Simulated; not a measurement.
# NdTe (Fm-3m): single point with r2SCAN

Aim: the single point of NdTe with r2SCAN.

Everything below comes from runs of the program. Logs are shortened: lines on timing, memory, paths and dates and some standing lists are left out, and cuts for length are marked.

### 1 The cell of the first run

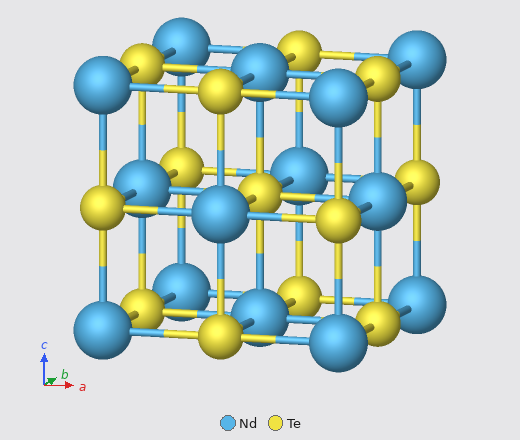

The structure, seen slightly off an axis (neodymium blue, tellurium yellow).

### 2 Single point, r2SCAN, collinear spin, antiferromagnetic start (another cell of the same crystal, with 4 atoms)

input.yaml

```yaml
crystal:
  lattice:
    - [3.131, 3.131, 6.262]
    - [3.131, -3.131, 0.0]
    - [3.131, 3.131, 0.0]
  atoms:
    - { symbol: Nd, position: [0.0, 0.0, 0.0], spin: 3.0 }
    - { symbol: Nd, position: [0.5, 0.5, 0.0], spin: -3.0 }
    - { symbol: Te, position: [0.5, 0.0, 0.5] }
    - { symbol: Te, position: [0.0, 0.5, 0.5] }
hamiltonian:
  xc: r2scan
  pseudopotentials: { kind: paw }
magnetization:
  spin_polarized: true
kpoints:
  mp_grid: { grid: [6, 6, 6] }
scf:
  occupations: { method: fermi_dirac, width: 0.05 }
output:
  forces: true
  stress: true
  eigenvalues: true
```

Potentials or basis: built-in PAW.

Started as:

```
$ dft run input.yaml --threads 2 --pin off --max-ram 5632MiB --backend cpu --events-out ev --progress --plain --runs-dir out
```

The log of the run:

```text
Warning: where an SCF of this run starts from atoms to list the orders of its open shells, Nd (site 0, from 0) starts with 3.13 μB on its 4f shell, in the place of the 3.00 μB that the deck gives it: an open f shell starts with all that it can hold by Hund's first rule. To start from spheres of the given moment, type scf.initial_density.shell_occupations: []
Warning: where an SCF of this run starts from atoms to list the orders of its open shells, Nd (site 1, from 0) starts with -3.13 μB on its 4f shell, in the place of the -3.00 μB that the deck gives it: an open f shell starts with all that it can hold by Hund's first rule. To start from spheres of the given moment, type scf.initial_density.shell_occupations: []
Warning: RAYON_NUM_THREADS=2 ignored (pool sized by the plan → 2); use --threads N
band count auto-derived: 46 (N_el = 60.0; filled up to band 30; 40 by the electrons, moments and atoms)
Engine: dft, x86_64-unknown-linux-gnu
Pseudopotentials: kind: paw
Pseudopotential: Nd, paw, valence charge 14, recommended cutoff 500 eV (meta_gga), Nd.paw
Pseudopotential: Te, paw, valence charge 16, recommended cutoff 500 eV (meta_gga), Te.paw
Functional definition: r2SCAN
  parameter k0 = 0.174
  parameter k1 = 0.065
  parameter a1 = 4.9479
  exchange = r2scan_x(k0 = k0, k1 = k1, a1 = a1)
  correlation = r2scan_c
Crystal: 4 atoms, lattice volume = 122.775 Å³
Basis set: ecut = 500 eV, 3059 PW (Γ), exchange–correlation on 240×144×144 points (64 copies of the dense FFT grid, shifted against one another)
Bands: 46, of which v1, the nominal top of the filled ones, is band 30 counted from 1 (29 counted from 0)
Symmetry: 16 space group operations
Space group: P4/mmm (ITA 123), of the structure as read, at distance tolerance 5.0e-5 Å
Magnetic group: BNS 123.350 (UNI 1010), of the structure as read, at distance tolerance 5.0e-5 Å
k-points: 40 of 216
Non-local potential: Nd, projectors of the file, l = 0: 3, l = 1: 2, l = 2: 2, l = 3: 3
Non-local potential: Te, projectors of the file, l = 0: 2, l = 1: 2, l = 2: 2, l = 3: 2
[... 141 lines left out ...]
SCF converged after 3 iterations
Stability not told: the SCF's own minimisation came to no verdict on its close; the lowest value that the minimisation read is 1.9e-3 (residual 1.3e-2): no lower mode is shown, and none is ruled out
Magnetization: -0.0007 μB (29.9996 up, 30.0004 down)
Absolute magnetization: 7.4623 μB (∫|ρ↑−ρ↓|, with the PAW one-centre terms)
Spin contamination: 3.5745 ħ² per cell (⟨S²⟩ above its minimum at these occupations)
Per-site moments (μB) at R_I (Å): [(3.536413500782817, 1.2915375), (-3.536525807770164, 1.2915375), (0.016079998389516487, 1.2915375), (-0.016186361396739537, 1.2915375)]
Free energy (F): -28687.728358 eV
Harris-Foulkes:  -28687.728358 eV  (|F-HF|=4.62e-9)
Internal energy: -28687.681943 eV  (E = F + TS)
E sigma→0 (E₀):  -28687.705150 eV
Entropy (-TS):   -0.046415 eV (-11.604 meV/atom)
Fermi energy:    12.567459 eV
--- Per-component energies (eV) ---
  E_band       = -488.565197
  E_kinetic    = 1070.026231
  E_local      = -3847.484134  (includes V_loc(G=0)·N_el)
  E_nonlocal   = -493.448831
  E_hartree    = 2170.733070
  E_xc         = -660.833354
  E_vxc        = -756.402452  (∫ρ·V_xc dr)
  E_paw        = -21039.451433  (= ΣΔE_a)
  E_vpaw       = -843.397909  (= ΣTr[D̂ρ^β])
  E_aug_tail   = -0.000080  (compensation charges beyond the density's cutoff)
  E_vtau       = 40.677887  (kinetic-family band-sum trace: ∫τ·v_τ [+ j·A + Jᵃ·Aᵃ] dr)
  E_ewald      = -5888.075261
  E_core_change = 0.851849  (= ΣΔE_core)
  E_smearing   = -0.046415  (= −TS)
  E_closure    = 0.000000  (closes the sum)
  Σ components = -28687.728358   (vs F -28687.728358, Δ=0.00e0)
--- Forces (eV/Å), atoms counted from 1 ---
  atom   1  Nd     0.00000000     0.00000000     0.00000000
  atom   2  Nd     0.00000000     0.00000000     0.00000000
  atom   3  Te     0.00000000     0.00000000     0.00000000
  atom   4  Te     0.00000000     0.00000000     0.00000000
  max |Σ_I F_I| component: 0.00e0 eV/Å
--- Stress (GPa, compression-positive) ---
        6.962396      -0.003551      -0.005461
       -0.003356       6.689291       0.000229
       -0.005105      -0.000009       6.920097
  P = ⅓ Tr σ = 6.8573 GPa (68.573 kbar)
--- Band table (eV; the first three rows and the last of 224) ---
  k-point 0 ↑: bands = ["-26.0396", "-25.6875", "-25.6864", "-25.6822", "-25.6639", "-25.6619", "-25.6603", "-25.6593", "-25.6576", "-25.6567", "-25.6556", "-24.2115", "-7.0158", "-6.9491", "-6.9443", "-5.7145", "-5.6354", "-5.6334", "-0.4341", "0.0934", "8.5032", "9.6425", "9.7081", "10.2058", "10.2285", "10.3054", "11.3325", "11.9118", "11.9985", "12.2800", "12.8897", "13.1701", "13.1729", "13.2298", "13.8930", "13.9354", "14.6088", "14.6852", "14.8528", "15.1626", "15.1833", "15.6503", "15.7983", "16.0137", "16.1998", "16.5429"]
  k-point 1 ↑: bands = ["-26.0314", "-25.6877", "-25.6866", "-25.6825", "-25.6690", "-25.6618", "-25.6602", "-25.6591", "-25.6577", "-25.6568", "-25.6554", "-24.2121", "-7.0189", "-7.0046", "-6.9323", "-5.7307", "-5.7079", "-5.6227", "-0.1315", "0.2802", "8.2520", "8.9929", "9.1674", "9.3349", "9.6734", "9.6916", "11.8579", "11.9278", "12.0299", "12.1820", "12.6547", "13.4865", "13.6104", "13.6275", "14.5352", "14.6327", "14.7088", "15.0491", "15.1308", "15.6022", "15.6964", "15.8471", "16.2900", "16.3156", "16.4770", "16.5895"]
  k-point 2 ↑: bands = ["-26.0141", "-25.6881", "-25.6869", "-25.6829", "-25.6803", "-25.6617", "-25.6599", "-25.6588", "-25.6580", "-25.6570", "-25.6550", "-24.2130", "-7.1288", "-7.0317", "-6.9090", "-5.8339", "-5.7314", "-5.5960", "0.5086", "0.6656", "7.3542", "7.6162", "8.6185", "8.7887", "8.9149", "8.9256", "11.8653", "11.8983", "11.9535", "12.5072", "13.5500", "14.0309", "14.4032", "14.6301", "14.6716", "14.7255", "14.9389", "15.5168", "15.7122", "15.7282", "15.9064", "15.9960", "16.1595", "16.5680", "16.6912", "16.7684"]
  k-point 111 ↓: bands = ["-26.0549", "-25.7021", "-25.6858", "-25.6848", "-25.6621", "-25.6599", "-25.6591", "-25.6577", "-25.6563", "-25.6536", "-25.6265", "-24.1892", "-7.0789", "-7.0742", "-6.9772", "-5.7833", "-5.7811", "-5.6979", "0.0812", "0.1061", "8.4958", "8.4993", "9.6048", "9.6776", "9.7039", "9.7558", "11.3612", "11.3649", "11.9286", "11.9956", "12.0765", "12.6133", "14.5300", "14.6913", "14.7240", "14.8971", "15.2120", "15.6330", "15.8101", "15.8326", "15.8788", "16.2753", "16.3574", "16.4170", "16.6320", "16.7540"]
```

Run time: 22 min. Hardware: 2 threads of AMD EPYC 9R45 (Zen 5), shared host; peak memory 3.6 GiB.

What came out:

```
Free energy            : -28687.7284 eV
Pressure               : 6.9 GPa
Band gap on the k mesh : none (metal or under the smearing width)
Net moment             : 0.00 μB per cell
Absolute moment        : 7.46 μB per cell
Site moments           : Nd +3.54, -3.54; Te +0.02, -0.02 μB
```

Caveat: the magnetic or orbital state may not be the lowest; spin-orbit coupling is left out, which moves the levels of the heavy elements; without U or exact exchange the open f shell lies at the Fermi level, which spoils levels, moments and volumes. The state reached can hang on the start; a lower one may exist.
